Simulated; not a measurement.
# ZrO$_{2}$: single-point calculation

ZrO$_{2}$ (P4₂/nmc, 6 atoms in the cell), computed with DFT, PBEsol, all-electron LAPW, scalar-relativistic; levels and slopes on a fine mesh, independent-particle optical spectra, no spin polarisation.

The structure derives from an entry of the Crystallography Open Database. Figures and captions count atoms from 1; the log counts them from 0 in places.

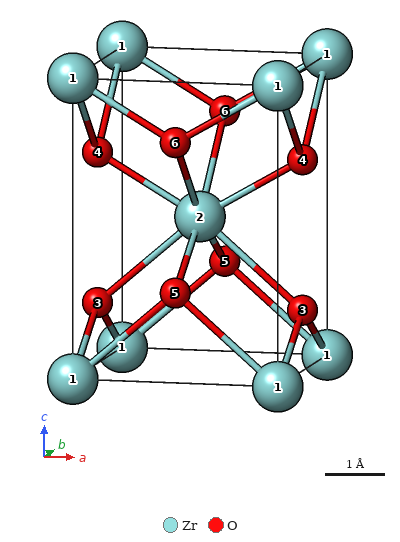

Fig. 1: The structure (ball-and-stick view of the cell of the calculation, seen slightly off an axis; atoms are numbered from 1 in the order of the input).

## Input
```yaml
crystal:
  lattice:
    - [3.5844768324, 0.0, 0.0]
    - [0.0, 3.5844768324, 0.0]
    - [0.0, 0.0, 5.1771664705]
  atoms:
    - { symbol: Zr, position: [0.0, 0.0, 0.0] }
    - { symbol: Zr, position: [0.5, 0.5, 0.5] }
    - { symbol: O, position: [0.0, 0.5, 0.201475967262] }
    - { symbol: O, position: [0.0, 0.5, 0.701475967262] }
    - { symbol: O, position: [0.5, 0.0, 0.298524032738] }
    - { symbol: O, position: [0.5, 0.0, 0.798524032738] }
kpoints:
  mp_grid: { grid: [6, 6, 4] }
scf:
  occupations: { method: fixed }
hamiltonian:
  xc: pbesol
  pseudopotentials: { kind: all_electron, lapw: { basis_error: 0.001 } }
output:
  forces: true
  stress: true
  eigenvalues: true
  eigenstates:
    nscf_kmesh: { grid: [8, 8, 6] }
    de_dk: true
    e_range: [-9, 14.00815240551]
  optics:
    e_range: [0, 20]
    de: 0.2
    sigma: 0.2
    bands: { spectra_wanted_up_to: 20 }
    nscf_kmesh: { grid: [8, 8, 6] }
checkpoint:
  write: ck
  write_wavefunctions: false
```

Machine: 2 threads of Arm Neoverse V1, 24 GiB of memory available, shared host.

Launched with:
```bash
dft run input.yaml --threads 2 --pin off --max-ram 6144MiB --backend cpu --events-out ev --progress --plain --runs-dir out
```

## Output
```
LAPW: plane waves up to 9.630 Å⁻¹, error target 1.0e-3 eV per atom; small_component_spin mean_spin; O in spheres of 0.975 Å, 8 of its electrons in bands, Dirac shells []; Zr in spheres of 1.099 Å, 30 of its electrons in bands, Dirac shells [] (how accurate: hamiltonian.pseudopotentials.lapw.basis_error, Limitations)
Engine: dft, aarch64-unknown-linux-gnu
Pseudopotentials: kind: all_electron
Pseudopotential: Zr, LAPW, valence charge 30, lapw/all_electron/scalar/gaussian/Zr, Koelling and Harmon's equation, gaussian nucleus
Pseudopotential: O, LAPW, valence charge 8, lapw/all_electron/scalar/gaussian/O, Koelling and Harmon's equation, gaussian nucleus
Functional definition: PBEsol
  exchange = pbesol_x
  correlation = pbesol_c
davidson cushion auto → on  (no smearing: the cushion is to keep the highest requested band from converging to the state above it; pin scf.eigensolver.cushion to override)
Crystal: 6 atoms, lattice volume = 66.519 Å³
Basis set: ecut = 353.300628666626 eV, 1007 PW (Γ), exchange–correlation at level 2
Bands: 56, of which v1, the nominal top of the filled ones, is band 46 counted from 1 (45 counted from 0)
Symmetry: 16 space group operations
Space group: P42/nmc (ITA 137), of the structure as read, at distance tolerance 4.1e-5 Å
k-points: 30 of 144
Non-local potential: Zr, projectors of the file, none
Non-local potential: O, projectors of the file, none
Initial density: superposition of atomic densities (chi_scale 0.1, normalization cell, long waves kept (reshape's long-wave potential 0.00 eV rms))
Initial wavefunctions: plane waves of lowest kinetic energy (no species holds an atomic orbital)
Functional: x = pbesol(κ = 0.804, μ = 0.12345679012345678), c = pbesol(β = 0.046)
iter 1 solved again at ethr=1.52e-2 eV; its pass at ethr=1.00e-1 eV (dr2=1.40e1 eV) is discarded
SCF iter   1: F=—  HF=-203929.549087 eV  |F-HF|=—  |Δ(HF+E_count)|=         —  Δρ=1.35e-1  dr2=1.40e1  ethr=1.52e-2  ⟨swp⟩=2.0  Hψ=10684  notcnv=0
preconditioner: auto → Resta (q_TF=auto, 2.880 Å⁻¹)  ε∞=3.4  [insulator: Δε(μ)=7.340 eV  Ē_g=19.425 eV  n_scr=28 (ndim 8)  ℏωp=30.2 eV  f_vac=0.003  ε∞_Penn≈3.4]
iter 2 solved again at ethr=2.18e-4 eV; its pass at ethr=1.52e-2 eV (dr2=2.01e-1 eV) is discarded
SCF iter   2: F=—  HF=-203922.602035 eV  |F-HF|=—  |Δ(HF+E_count)|=    6.95e0  Δρ=2.51e-2  dr2=2.01e-1  ethr=2.18e-4  ⟨swp⟩=2.3  Hψ=8608  notcnv=0
SCF iter   3: F=—  HF=-203921.909562 eV  |F-HF|=—  |Δ(HF+E_count)|=   6.92e-1  Δρ=3.18e-2  dr2=8.40e-1  ethr=2.18e-4  ⟨swp⟩=3.0  Hψ=5762  notcnv=0
SCF iter   4: F=—  HF=-203921.835080 eV  |F-HF|=—  |Δ(HF+E_count)|=         —  Δρ=1.02e-2  dr2=7.94e-2  ethr=2.18e-4  ⟨swp⟩=3.0  Hψ=5663  notcnv=0
the basis was enlarged: its passes take 431.0 KiB over the memory plan, 2 of 2 planned eigensolver slots
SCF iter   5: F=—  HF=-203921.794047 eV  |F-HF|=—  |Δ(HF+E_count)|=   4.10e-2  Δρ=4.31e-3  dr2=1.32e-2  ethr=8.63e-5  ⟨swp⟩=3.0  Hψ=5348  notcnv=0
SCF iter   6: F=—  HF=-203921.784425 eV  |F-HF|=—  |Δ(HF+E_count)|=   9.62e-3  Δρ=6.13e-4  dr2=3.95e-4  ethr=1.43e-5  ⟨swp⟩=2.9  Hψ=5207  notcnv=0
SCF iter   7: F=—  HF=-203921.784559 eV  |F-HF|=—  |Δ(HF+E_count)|=   1.34e-4  Δρ=2.91e-4  dr2=8.47e-5  ethr=4.29e-7  ⟨swp⟩=3.0  Hψ=5449  notcnv=0
SCF iter   8: F=—  HF=-203921.784565 eV  |F-HF|=—  |Δ(HF+E_count)|=   6.27e-6  Δρ=9.30e-5  dr2=8.06e-6  ethr=9.21e-8  ⟨swp⟩=3.0  Hψ=5455  notcnv=0
SCF iter   9: F=—  HF=-203921.784565 eV  |F-HF|=—  |Δ(HF+E_count)|=   3.44e-7  Δρ=1.59e-5  dr2=2.23e-7  ethr=8.76e-9  ⟨swp⟩=3.0  Hψ=5452  notcnv=0
SCF iter  10: F=—  HF=-203921.784565 eV  |F-HF|=—  |Δ(HF+E_count)|=   6.07e-8  Δρ=9.46e-7  dr2=4.59e-10  ethr=2.42e-10  ⟨swp⟩=3.0  Hψ=5437  notcnv=0
SCF iter  11: F=—  HF=-203921.784565 eV  |F-HF|=—  |Δ(HF+E_count)|=  5.24e-10  Δρ=2.22e-7  dr2=2.51e-11  ethr=1.87e-11 (applied; sched 1.00e-12)  ⟨swp⟩=2.3  Hψ=5114  notcnv=0
SCF iter  12: F=-203921.784565 eV  HF=-203921.784565 eV  |F-HF|=2.91e-11  |Δ(HF+E_count)|=  1.75e-10  Δρ=3.62e-8  dr2=9.67e-13  ethr=1.85e-11 (applied; sched 1.00e-12)  ⟨swp⟩=2.0  Hψ=5100  notcnv=0
SCF 1 converged in 12 iterations: F = -203921.784565 eV  dr2 = 9.67e-13
```

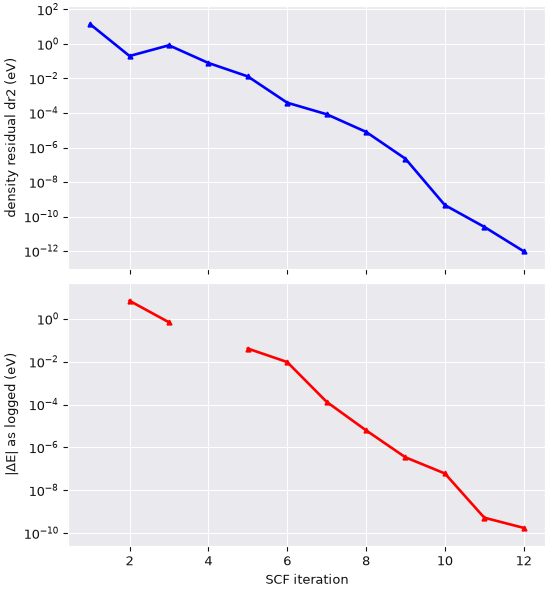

Fig. 2: Convergence of the self-consistent field: density residual dr2 and size of the energy change against the SCF iteration. The residual comes down, with one marked jump up, by a factor of about 4, at step 3.

```
NSCF: frozen V_eff on 60 k-points
NSCF: frozen V_eff on 60 k-points
SCF converged after 12 iterations
Free energy (F): -203921.784565 eV
Harris-Foulkes:  -203921.784565 eV  (|F-HF|=2.91e-11)
Internal energy: -203921.784565 eV  (E = F + TS)
E sigma→0 (E₀):  -203921.784565 eV
Fermi energy:    12.525043 eV
--- Per-component energies (eV) ---
  E_band       = -12192.005298
  E_kinetic    = 210328.956269
  E_xc         = -7017.373955
  E_electrostatic = -407233.366878  (all electrons and nuclei)
  E_smearing   = -0.000000  (= −TS)
  E_closure    = 0.000000  (closes the sum)
  E_atoms      = -203864.246516  (free atoms, spherical and without spin; not in F)
  Σ components = -203921.784565   (vs F -203921.784565, Δ=0.00e0)
  Basis errors (estimates in eV, not in F): energy 4.5e-4 per atom: plane waves 4.1e-4 (2.4e-4 summed), levels above the bands 0.0e0, relativity 7.5e-8, radial functions 4.1e-5, core shells 1.5e-10; eigenvalues (radial functions only) 4.1e-6; not estimated: angular momenta, meshes, grids; target (lapw.basis_error) 1.0e-3; muffin-tin radii O 0.975 Å, Zr 1.099 Å
--- Forces (eV/Å), atoms counted from 1 ---
  atom   1  Zr     0.00000000     0.00000000    -0.00000000
  atom   2  Zr     0.00000000     0.00000000     0.00000000
  atom   3  O      0.00000000     0.00000000    -0.00408631
  atom   4  O     -0.00000000     0.00000000    -0.00408631
  atom   5  O      0.00000000     0.00000000     0.00408631
  atom   6  O     -0.00000000     0.00000000     0.00408631
  max |Σ_I F_I| component: 8.67e-19 eV/Å
--- Stress (GPa, compression-positive) ---
       -0.043619       0.000000       0.000000
        0.000000      -0.043619       0.000000
        0.000000       0.000000      -0.017349
  P = ⅓ Tr σ = -0.0349 GPa (-0.349 kbar)
--- Band table (eV; the first three rows and the last of 30) ---
  k-point 0: bands = ["-489.2517", "-489.2517", "-489.2517", "-489.2517", "-384.2757", "-384.2757", "-297.4059", "-297.4059", "-297.4028", "-297.4028", "-297.4028", "-297.4028", "-154.8521", "-154.8521", "-154.8495", "-154.8495", "-154.8388", "-154.8388", "-154.8388", "-154.8388", "-154.8350", "-154.8350", "-34.6856", "-34.6269", "-13.3366", "-12.7625", "-12.7625", "-12.6265", "-12.5991", "-12.5991", "-5.0102", "-3.7377", "-3.0170", "-2.7306", "7.4519", "7.7864", "7.9449", "7.9449", "10.0628", "10.0628", "11.2536", "11.2536", "11.9189", "12.4140", "12.4252", "12.4252", "16.5405", "17.0472", "17.7277", "17.8319", "19.2088", "19.3588", "20.6456", "20.6456", "22.3747", "22.3747"]
  k-point 1: bands = ["-489.2517", "-489.2517", "-489.2517", "-489.2517", "-384.2757", "-384.2757", "-297.4059", "-297.4059", "-297.4028", "-297.4028", "-297.4028", "-297.4028", "-154.8521", "-154.8521", "-154.8495", "-154.8495", "-154.8388", "-154.8388", "-154.8388", "-154.8388", "-154.8350", "-154.8350", "-34.6770", "-34.6356", "-13.2450", "-12.7452", "-12.7390", "-12.7390", "-12.6232", "-12.6232", "-4.7345", "-3.6053", "-3.3434", "-2.8882", "7.9629", "8.1264", "8.1264", "8.3602", "9.4670", "9.4670", "11.0056", "11.5368", "11.7260", "11.7260", "12.4701", "12.4701", "16.7016", "17.2918", "17.6079", "17.7872", "19.8525", "20.2383", "20.7412", "20.7412", "21.9669", "21.9669"]
  k-point 2: bands = ["-489.2517", "-489.2517", "-489.2517", "-489.2517", "-384.2757", "-384.2757", "-297.4059", "-297.4059", "-297.4028", "-297.4028", "-297.4028", "-297.4028", "-154.8521", "-154.8521", "-154.8495", "-154.8495", "-154.8388", "-154.8388", "-154.8388", "-154.8388", "-154.8350", "-154.8350", "-34.6563", "-34.6563", "-13.0084", "-13.0084", "-12.6859", "-12.6859", "-12.6769", "-12.6769", "-4.0593", "-4.0593", "-3.2632", "-3.2632", "8.5794", "8.5794", "8.7517", "8.7517", "9.3185", "9.3185", "9.8203", "9.8203", "12.0481", "12.0481", "12.5148", "12.5148", "17.1242", "17.1242", "17.7204", "17.7204", "21.0324", "21.0324", "21.1738", "21.1738", "21.3791", "21.3791"]
  k-point 29: bands = ["-489.2517", "-489.2517", "-489.2517", "-489.2517", "-384.2757", "-384.2757", "-297.4059", "-297.4059", "-297.4028", "-297.4028", "-297.4028", "-297.4028", "-154.8521", "-154.8521", "-154.8495", "-154.8495", "-154.8388", "-154.8388", "-154.8388", "-154.8388", "-154.8350", "-154.8350", "-34.6200", "-34.6200", "-13.1433", "-13.1433", "-13.1433", "-13.1433", "-12.7764", "-12.7764", "-3.1654", "-3.1654", "-3.1654", "-3.1654", "8.2024", "8.2024", "8.5409", "8.5409", "10.6936", "10.6936", "10.6936", "10.6936", "11.1276", "11.1276", "12.5011", "12.5011", "17.7401", "17.7401", "18.1526", "18.1526", "19.1361", "19.1361", "19.1361", "19.1361", "20.8472", "20.8472"]
--- Fermi surface from the table of eigenstates not read: on its mesh, or on one of the eight of every second point, the electrons fill whole bands (an insulator's do; a metal wants a denser output.eigenstates.nscf_kmesh) ---
```

## Summary

| quantity | value |
| --- | --- |
| outcome | converged |
| space group (tolerance 0.01 Å) | P4₂/nmc (137) |
| electrons in bands (core shells apart) | 92 |
| free energy | −203921.7846 eV |
| Fermi energy | 12.525 eV |
| gap on the k-point mesh | 4.02 eV |
| pressure | −0.03 GPa |
| largest force (length of the vector) | 0.004 eV/Å |
| wall time | 2.1 min (CPU time 4.1 min) |
| peak memory | 0.72 GiB |
